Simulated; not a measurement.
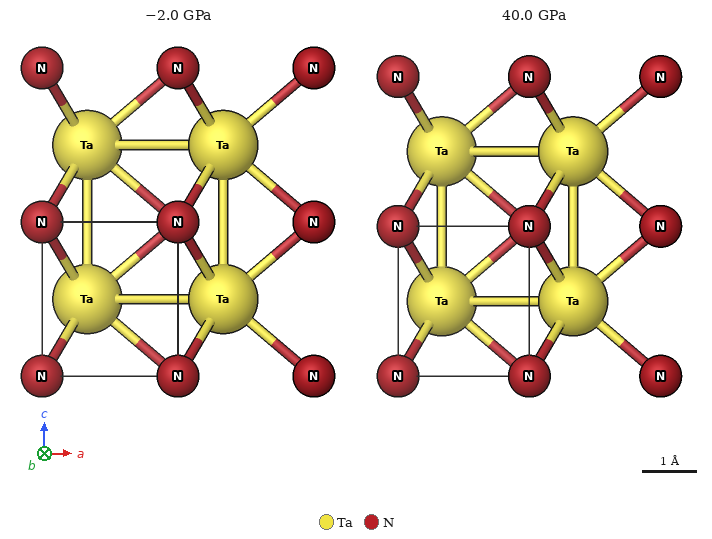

A crystal of TaN (set up in P-6m2), relaxed (cell and atoms) at several target pressures. The picture shows the first and the last member. The picture is a ball-and-stick view of the cell of the calculation, repeated 2 × 1 × 2 with one cell outlined, seen along the b axis.

Computed with an electronic-structure code: DFT r2SCAN, scalar-relativistic, plane waves, PAW. Set-up: plane-wave cutoff 500 eV; k-point mesh 18 × 18 × 14; occupations gaussian; smearing width 0.1 eV; no spin polarisation; cell and atoms relaxed; force threshold 0.008 eV/Å.

```csv
pressure (GPa),volume (Å³/atom),a (Å),c (Å)
−2.0,10.829,2.942,2.889
0.0,10.768,2.936,2.885
2.0,?,?,?
5.0,10.623,2.922,2.873
10.0,10.488,2.909,2.862
20.0,10.243,2.885,2.843
40.0,9.826,2.843,2.808
```

> One row is withheld. What does the calculation give there?

Murnaghan's form V = V₀(1 + B′P/B₀)^(−1/B′), with V₀ = 10.768 Å³ from the row at zero pressure, fits the other rows with B₀ = 360 GPa and B′ = 4.12 (largest miss 0.001 Å³). At 2.0 GPa it gives 10.768 × (1 + 4.12 × 2.0/360)^(−1/4.12) = 10.709 Å³ per atom. The calculation gives 10.708 Å³/atom (a = 2.930 Å, c = 2.880 Å). The estimate is 0.001 Å³/atom too high. From the first member to the last: Ta–Ta 2.942 → 2.843 Å, Ta–Ta 2.889 → 2.808 Å, N–Ta 2.230 → 2.160 Å.

The whole series:

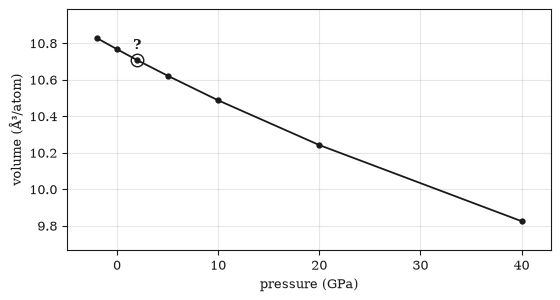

Whether another phase lies lower wasn't checked.

Cost: 7 of the runs behind this (inputs of 2 atoms) took 22 to 89 s of wall time each (median 64 s), on one thread of AMD EPYC 9R45 (Zen 5) or Arm Neoverse V2. Among them: r2SCAN cell relaxation, 22 s. Launch command: `dft run input.yaml --threads 1 --pin off --max-ram 2560MiB --backend cpu --events-out ev --progress --plain --runs-dir out`. The hosts were shared with other jobs. The program was a development build.
